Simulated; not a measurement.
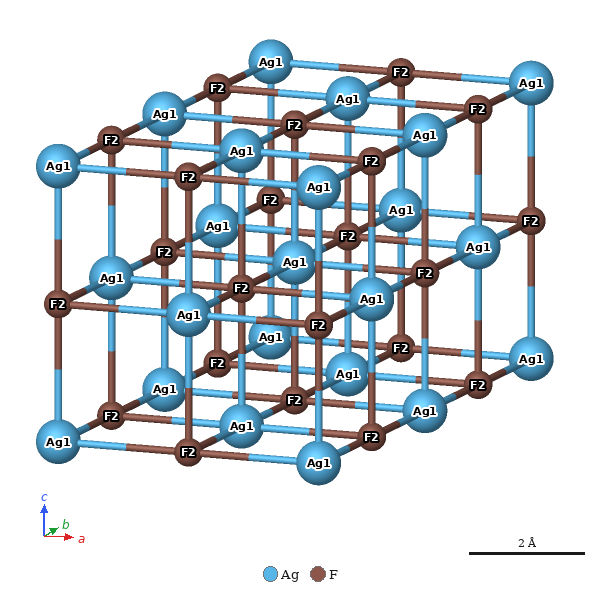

Reference structure: a symmetric starting cell of AgF. The picture is a ball-and-stick view of the conventional cell (4 times the calculation's cell), repeated 1 × 2 × 1 with one cell outlined, seen slightly off an axis. Lengths and directions refer to the drawn axes.

Level of theory: DFT PBE, scalar-relativistic, plane waves, PAW. (plane-wave cutoff 420 eV; k-point mesh 14 × 14 × 14; occupations gaussian; smearing width 0.1 eV; no spin polarisation)

Change: All lengths are scaled by +2.2 % (volume +6.7 %), the atoms keeping their fractional coordinates. No relaxation follows. The starting cell wasn't computed here and needn't be at equilibrium, so pressure and forces aren't due to the change alone.

**What does the calculation give for the changed structure?**

The pressure is −0.2 GPa (not all of it need come from the change, since the unchanged cell can be under pressure at this level too). All forces vanish by symmetry. Some distances before and after: Ag–F 2.460 → 2.514 Å. The space group stays Fm-3m (No. 225).

Drawn alike, the variant:

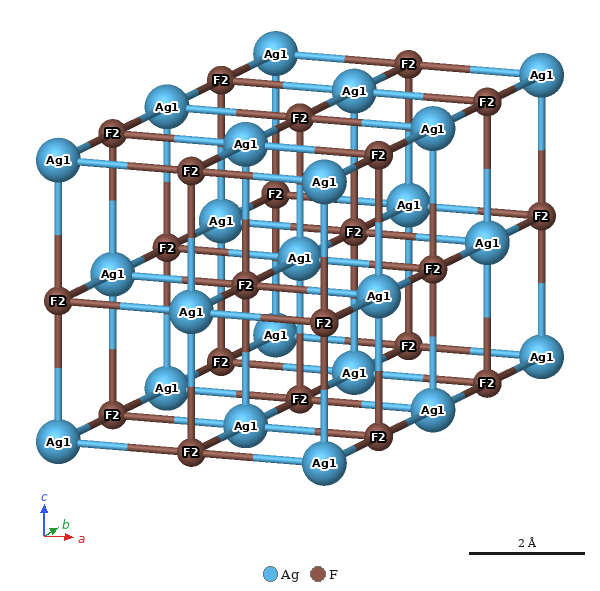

Run time: the PBE single point behind this (2 atoms in its input) needed 3.7 s of wall time on one thread (processor not recorded). The program was a development build.
